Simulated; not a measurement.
# Run report: ZnSe, geometry relaxation (part 2 of 2)

The same run, continued: ZnSe (slab, 8 atoms in the cell); DFT r2SCAN, scalar-relativistic, plane waves, PAW, no spin polarisation; cutoff 500 eV, 7×7×1 k-mesh, Gaussian smearing of 0.05 eV. The structure derives from an entry of the Crystallography Open Database. It belongs to a series of runs on one base structure; here: (1 0 0) slab, atoms relaxed.

Geometry of the input (Å; fractional positions):
```
4.0064  0.0000  0.0000
0.0000  4.0064  0.0000
0.0000  0.0000  24.9153
Se 0.0000  0.5000  0.3010
Zn 0.5000  0.5000  0.3579
Se 0.5000  0.0000  0.4147
Zn 0.0000  0.0000  0.4716
Se 0.0000  0.5000  0.5284
Zn 0.5000  0.5000  0.5853
Se 0.5000  0.0000  0.6421
Zn 0.0000  0.0000  0.6990
```

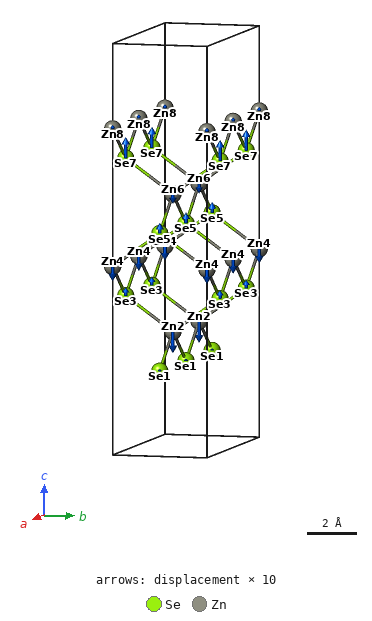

*The starting structure with the displacements as blue arrows, magnified 10 times (ball-and-stick view of the 2 × 1 repeat of the cell, with the vacuum cut short, seen slightly off an axis).*

Zn2 moves most: 0.090 Å. Largest moves by element: Zn 0.090 Å, Se 0.087 Å. The cell doesn't change. Among the contacts that change: Zn2–Se3 2.453 → 2.528 Å, Zn4–Se5 2.453 → 2.516 Å, Se1–Zn2 2.453 → 2.398 Å, Se7–Zn8 2.453 → 2.413 Å. Among the angles that change: Se7–Zn6–Se7 109.5° → 104.7°, Zn6–Se7–Zn6 109.5° → 104.7°, Se5–Zn4–Se5 109.5° → 105.5°. After 3 geometry steps the energy has fallen by 11.8 meV per atom. Largest force component: 0.62 eV/Å at the start, 0.0078 eV/Å at the end. (Atoms are counted from 1 in the order of the input.)

```
WARN: The output density's exchange-correlation potential varies sharply where the density is thin. Do not read a vacuum level from v_tot or v_xc, or from such a field of the output density. On a cell that repeats whose density bears no net charge and no dipole along the vacuum's axis use v_es (v_loc + v_h of the components); under efield.dipole_correction with no amplitude use v_es + v_field, which holds any external_charges[].barrier, or the levels of the report's work_function block, which leave it out; under a non-zero efield.amplitude the vacuum is tilted and has no level; on a cell that repeats and bears such a dipole with no correction it is tilted too, and efield.dipole_correction with no amplitude gives each side of its ramp a level where efield: is served; in a cell that repeats whose density bears a net charge (total_charge, or a fill off its count) it is curved and has none; of a slab under crystal.periodic whose density bears no net charge use v_es, which has a level on each side, short of where the two are joined; of another it falls or rises all the way out and has none; of a slab beside external_charges read slab_vacuum_level instead, which it has where they leave it neutral. The grid or the basis barely resolves most such structure, and the values can differ between equally converged runs; as a rule a tighter scf.convergence.dr2_threshold does not remove it. Where the density itself ripples (under the LDA too) a higher basis.ecutwfc lessens it. The files hold the spikes' plane waves up to the density's cutoff. Files: v_tot_of_output_density and the like, and their columns of v_z.tsv (output.write_potential); v_xc_of_output_density and the like, and their columns of v_comp_z.tsv (output.write_potential_components). Measured: with its Gaussian average of σ = 0.25 Å subtracted twice, the exchange-correlation potential is over 0.1 eV at 4621 of the grid points where the equally averaged density (valence and model cores) is under 1e-3 e/Å³, and 2.26 eV at the most among them, at an averaged density of 3.2e-4 e/Å³. The input density's (outcome.potential() and, of a run that writes arrays, v_tot and v_xc) is over 0.1 eV, so measured, at 3790 points of its own thin density, 2.25 eV at the most. See output.write_potential in the manual, Limitations
SCF converged after 2 iterations
Free energy (F): -35218.268152 eV
Harris-Foulkes:  -35218.268152 eV  (|F-HF|=2.47e-10)
Internal energy: -35218.265909 eV  (E = F + TS)
E sigma→0 (E₀):  -35218.267031 eV
Entropy (-TS):   -0.002243 eV (-0.280 meV/atom)
Fermi energy:    0.250044 eV
Dipole field:    D = 0.105098 V/Å  (p = 0.232277 e·Å, saw-weighted, corrected)
Work function:   Φ+ = 4.2227 eV   Φ− = 6.8413 eV
Levels:          The Fermi level and band energies are counted from a zero that moves with the ramp; work functions are not
--- Per-component energies (eV) ---
  E_band       = -2358.916212
  E_kinetic    = 993.000154
  E_local      = -104605.539381  (includes V_loc(G=0)·N_el)
  E_nonlocal   = 90.823650
  E_hartree    = 51287.596948
  E_xc         = -884.565051
  E_vxc        = -632.061254  (∫ρ·V_xc dr)
  E_paw        = -15100.523939  (= ΣΔE_a)
  E_vpaw       = -814.513530  (= ΣTr[D̂ρ^β])
  E_aug_tail   = -0.000997  (compensation charges beyond the density's cutoff)
  E_vtau       = 33.037003  (kinetic-family band-sum trace: ∫τ·v_τ [+ j·A + Jᵃ·Aᵃ] dr)
  E_efield     = 0.012206  (sawtooth field / dipole correction)
  E_vefield    = 1.141396  (∫n·V_field dr)
  E_ewald      = 33008.720057
  E_core_change = -7.789556  (= ΣΔE_core)
  E_smearing   = -0.002243  (= −TS)
  E_closure    = -0.000000  (closes the sum)
  Σ components = -35218.268152   (vs F -35218.268152, Δ=0.00e0)
--- Forces (eV/Å), atoms counted from 1 ---
  atom   1  Se     0.00000000     0.00000000     0.00523450
  atom   2  Zn     0.00000000     0.00000000     0.00112968
  atom   3  Se     0.00000000     0.00000000     0.00241611
  atom   4  Zn     0.00000000     0.00000000    -0.00280910
  atom   5  Se     0.00000000     0.00000000     0.00551986
  atom   6  Zn     0.00000000     0.00000000    -0.00777174
  atom   7  Se     0.00000000     0.00000000     0.00262703
  atom   8  Zn     0.00000000     0.00000000    -0.00631950
  max |Σ_I F_I| component: 2.69e-5 eV/Å
--- Band table (eV; the first three rows and the last of 16) ---
  k-point 0: bands = ["-48.9245", "-48.9211", "-48.9016", "-48.8846", "-48.8839", "-48.2184", "-48.2162", "-48.1938", "-48.1901", "-48.1843", "-47.5405", "-47.5401", "-47.5259", "-47.5209", "-47.5171", "-47.1270", "-47.0985", "-47.0514", "-46.9466", "-46.9370", "-14.5390", "-13.8078", "-13.0661", "-11.9149", "-7.8325", "-7.8033", "-7.5967", "-7.5600", "-7.5251", "-7.5042", "-7.4520", "-7.4341", "-7.3202", "-7.2182", "-6.8268", "-6.7790", "-6.7510", "-6.6500", "-6.5009", "-6.0477", "-6.0208", "-5.9301", "-5.8467", "-5.7338", "-5.1987", "-3.8430", "-2.8617", "-2.6842", "-2.4117", "-1.9748", "-1.7492", "-1.1304", "-0.8303", "-0.6743", "-0.0228", "0.2003", "0.6049", "2.4169", "2.7517", "3.3386", "3.6151", "4.3042", "4.4441", "4.8720", "5.5160", "5.5608", "5.9576", "6.4402"]
  k-point 1: bands = ["-48.9245", "-48.9211", "-48.9016", "-48.8846", "-48.8839", "-48.2184", "-48.2162", "-48.1938", "-48.1901", "-48.1842", "-47.5405", "-47.5400", "-47.5259", "-47.5209", "-47.5170", "-47.1270", "-47.0985", "-47.0515", "-46.9466", "-46.9370", "-14.4761", "-13.7592", "-13.0256", "-11.8917", "-7.8300", "-7.7895", "-7.6021", "-7.5489", "-7.5277", "-7.5051", "-7.4636", "-7.3993", "-7.3028", "-7.2253", "-6.8244", "-6.7839", "-6.7182", "-6.6275", "-6.5097", "-6.0454", "-6.0123", "-5.9007", "-5.8407", "-5.7422", "-5.1435", "-4.1001", "-3.1941", "-2.7642", "-2.7168", "-1.9871", "-1.9135", "-1.5117", "-1.1029", "-0.1124", "-0.0365", "-0.0218", "0.3414", "2.7560", "2.8249", "3.6474", "4.0957", "4.5331", "4.7351", "4.9985", "5.1502", "6.0932", "6.1626", "6.4332"]
  k-point 2: bands = ["-48.9245", "-48.9211", "-48.9017", "-48.8844", "-48.8839", "-48.2184", "-48.2162", "-48.1938", "-48.1901", "-48.1841", "-47.5405", "-47.5400", "-47.5259", "-47.5209", "-47.5169", "-47.1269", "-47.0985", "-47.0515", "-46.9466", "-46.9370", "-14.3245", "-13.6472", "-12.9322", "-11.8411", "-7.8247", "-7.7649", "-7.6094", "-7.5346", "-7.5264", "-7.5060", "-7.4616", "-7.3329", "-7.2575", "-7.2407", "-6.8191", "-6.7701", "-6.6574", "-6.5695", "-6.5289", "-6.0405", "-5.9822", "-5.8445", "-5.8233", "-5.7606", "-5.1892", "-4.7025", "-3.9681", "-3.3357", "-2.5347", "-2.5178", "-1.7792", "-1.7631", "-1.0442", "-0.3980", "-0.1432", "-0.0812", "0.3370", "2.4080", "3.2262", "3.7034", "3.9586", "4.4720", "5.4315", "5.7468", "6.1272", "6.4114", "6.4116", "6.9463"]
  k-point 15: bands = ["-48.9246", "-48.9209", "-48.9017", "-48.8842", "-48.8840", "-48.2186", "-48.2158", "-48.1939", "-48.1902", "-48.1839", "-47.5406", "-47.5397", "-47.5260", "-47.5209", "-47.5168", "-47.1266", "-47.0986", "-47.0515", "-46.9467", "-46.9368", "-13.8986", "-13.2582", "-12.5574", "-11.4909", "-7.7292", "-7.6662", "-7.5611", "-7.5506", "-7.4916", "-7.4076", "-7.3895", "-7.2799", "-7.2035", "-7.1366", "-6.7188", "-6.6965", "-6.5915", "-6.4943", "-6.4851", "-5.9315", "-5.9207", "-5.8248", "-5.7481", "-5.6396", "-5.5535", "-5.2607", "-4.9040", "-4.1512", "-3.6969", "-3.4443", "-2.9855", "-2.7277", "-2.2555", "-1.9085", "-0.7296", "-0.6487", "0.7931", "1.5520", "3.3870", "3.6603", "4.3314", "4.4247", "5.4117", "5.6082", "5.9887", "6.2913", "7.1420", "7.4395"]
--- Relaxed structure (4 steps of the walk, 4 accepted, 0 SCFs on fresh bases) ---
  F+E_penalty+E_count = -35218.26815206 eV   max|allowed force component| = 7.774e-3 eV/Å
  atoms:
    - { symbol: Se, position: [0.0, 0.5, 0.3013712704797194] }
    - { symbol: Zn, position: [0.5, 0.5, 0.35427580364646505] }
    - { symbol: Se, position: [0.5, 0.0, 0.4161356973634038] }
    - { symbol: Zn, position: [0.0, 0.0, 0.46911559054543545] }
    - { symbol: Se, position: [0.0, 0.5, 0.5302216582995715] }
    - { symbol: Zn, position: [0.5, 0.5, 0.5836295066222381] }
    - { symbol: Se, position: [0.5, 0.0, 0.6456299678488217] }
    - { symbol: Zn, position: [0.0, 0.0, 0.6996205051943448] }
```

## Trajectory as extended XYZ (Å, eV, eV/Å), 4 frames, from step=1 to step=4
```
8
Lattice="4.0064 0.0000 0.0000 0.0000 4.0064 0.0000 0.0000 0.0000 24.9153" Properties=species:S:1:pos:R:3:forces:R:3 step=1 energy=-35218.17347
Se    0.0000    2.0032    7.5000    0.0000   0.0000   0.3154
Zn    2.0032    2.0032    8.9165    0.0000   0.0000  -0.6240
Se    2.0032    0.0000   10.3329    0.0000   0.0000   0.5854
Zn    0.0000    0.0000   11.7494    0.0000   0.0000  -0.5202
Se    0.0000    2.0032   13.1659    0.0000   0.0000   0.4460
Zn    2.0032    2.0032   14.5824    0.0000   0.0000  -0.5604
Se    2.0032    0.0000   15.9988    0.0000   0.0000   0.4454
Zn    0.0000    0.0000   17.4153    0.0000   0.0000  -0.0883
8
Lattice="4.0064 0.0000 0.0000 0.0000 4.0064 0.0000 0.0000 0.0000 24.9153" Properties=species:S:1:pos:R:3:forces:R:3 step=2 energy=-35218.23967
Se    0.0000    2.0032    7.5172    0.0000   0.0000   0.1284
Zn    2.0032    2.0032    8.8792    0.0000   0.0000  -0.3034
Se    2.0032    0.0000   10.3488    0.0000   0.0000   0.3024
Zn    0.0000    0.0000   11.7172    0.0000   0.0000  -0.2741
Se    0.0000    2.0032   13.1752    0.0000   0.0000   0.2780
Zn    2.0032    2.0032   14.5559    0.0000   0.0000  -0.2851
Se    2.0032    0.0000   16.0334    0.0000   0.0000   0.2734
Zn    0.0000    0.0000   17.4343    0.0000   0.0000  -0.1201
8
Lattice="4.0064 0.0000 0.0000 0.0000 4.0064 0.0000 0.0000 0.0000 24.9153" Properties=species:S:1:pos:R:3:forces:R:3 step=3 energy=-35218.26775
Se    0.0000    2.0032    7.4995    0.0000   0.0000   0.0149
Zn    2.0032    2.0032    8.8186    0.0000   0.0000   0.0053
Se    2.0032    0.0000   10.3636    0.0000   0.0000   0.0030
Zn    0.0000    0.0000   11.6848    0.0000   0.0000  -0.0016
Se    0.0000    2.0032   13.2115    0.0000   0.0000   0.0064
Zn    2.0032    2.0032   14.5427    0.0000   0.0000   0.0160
Se    2.0032    0.0000   16.0985    0.0000   0.0000  -0.0340
Zn    0.0000    0.0000   17.4422    0.0000   0.0000  -0.0099
8
Lattice="4.0064 0.0000 0.0000 0.0000 4.0064 0.0000 0.0000 0.0000 24.9153" Properties=species:S:1:pos:R:3:forces:R:3 step=4 energy=-35218.26815
Se    0.0000    2.0032    7.5088    0.0000   0.0000   0.0052
Zn    2.0032    2.0032    8.8269    0.0000   0.0000   0.0011
Se    2.0032    0.0000   10.3681    0.0000   0.0000   0.0024
Zn    0.0000    0.0000   11.6882    0.0000   0.0000  -0.0028
Se    0.0000    2.0032   13.2106    0.0000   0.0000   0.0055
Zn    2.0032    2.0032   14.5413    0.0000   0.0000  -0.0078
Se    2.0032    0.0000   16.0861    0.0000   0.0000   0.0026
Zn    0.0000    0.0000   17.4313    0.0000   0.0000  -0.0063
```

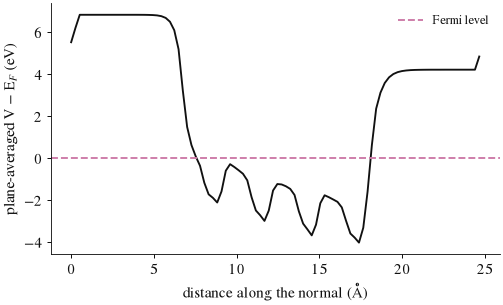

*Plane average of the electrostatic potential energy of an electron across the cell, from the Fermi level.*

The vacuum level lies 4.22 eV above the Fermi level on the upper side and 6.84 eV on the lower.

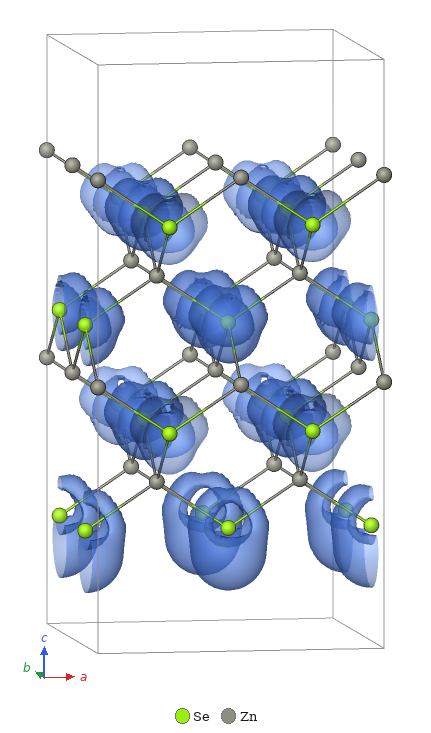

*Isosurface of the ELF at 0.75 (blue), seen slightly off an axis. Core shells and regions of very low density are left out. Sticks mark near contacts.*

Along the contacts the grid gives the following. Zn–Se (2.40 Å): the ELF is about 0.65 at the midpoint. Zn–Se (2.52 Å): the ELF is about 0.60 at the midpoint. The plotted fields are those of the smooth pseudo-waves, so they aren't physical inside the PAW spheres.

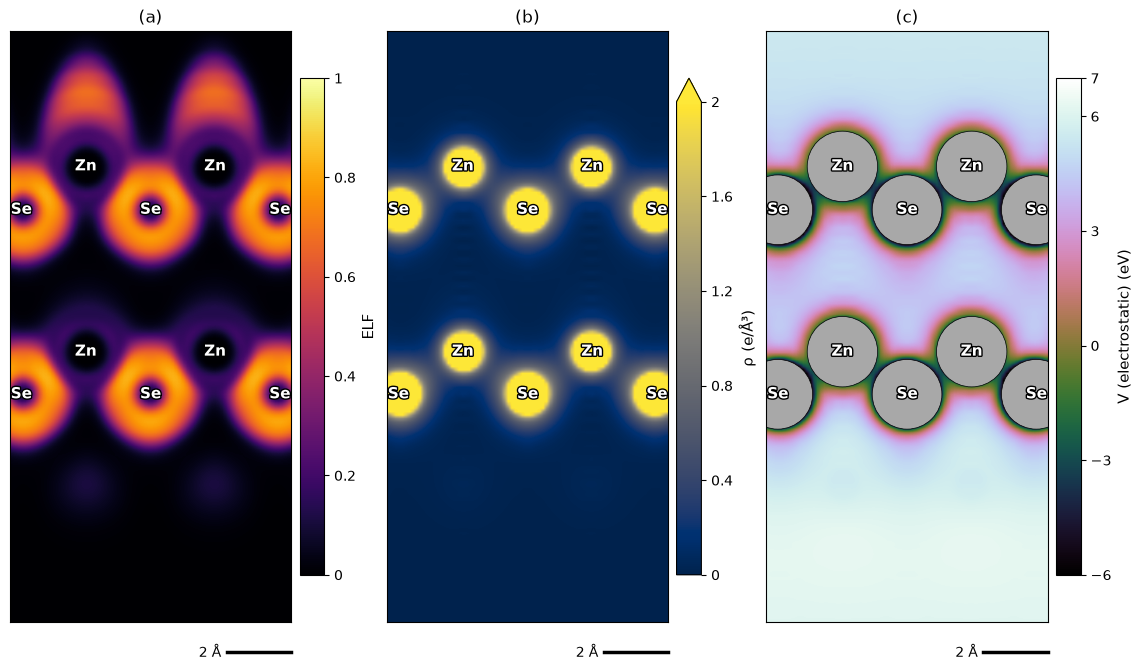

*(a) electron localisation function; (b) valence electron density; (c) electrostatic potential (local pseudopotential plus Hartree) felt by an electron on the (010) plane of the calculation cell, a cut from vacuum to vacuum. Grey discs, where drawn, cover atomic cores.*

Atoms in the plane: Se and Zn. Zn–Se (2.40 Å): ρ is about 0.52 e/Å³ halfway; the ELF is about 0.65 at the midpoint. The density dies away to nearly zero in the vacuum.

## Summary

| quantity | value |
| --- | --- |
| outcome | converged |
| electrons treated | 112 |
| free energy | −35218.2682 eV |
| vacuum level above the Fermi level, top face | 4.22 eV |
| vacuum level above the Fermi level, bottom face | 6.84 eV |
| Fermi energy | 0.250 eV |
| gap on the k-point mesh | 0.10 eV |
| final volume | 399.92 Å³ |
| vacuum level above the Fermi level (upper face) | 4.22 eV |
| largest force (length of the vector) at the end | 0.008 eV/Å |
| wall time | 4.7 min (CPU time 9.3 min) |
| peak memory | 1.6 GiB |

## Notes

Warnings of the run: the exchange-correlation potential is rough where the density is thin.

Hardware: 2 threads of Arm Neoverse V1. The host was shared with other jobs. The program was a development build.
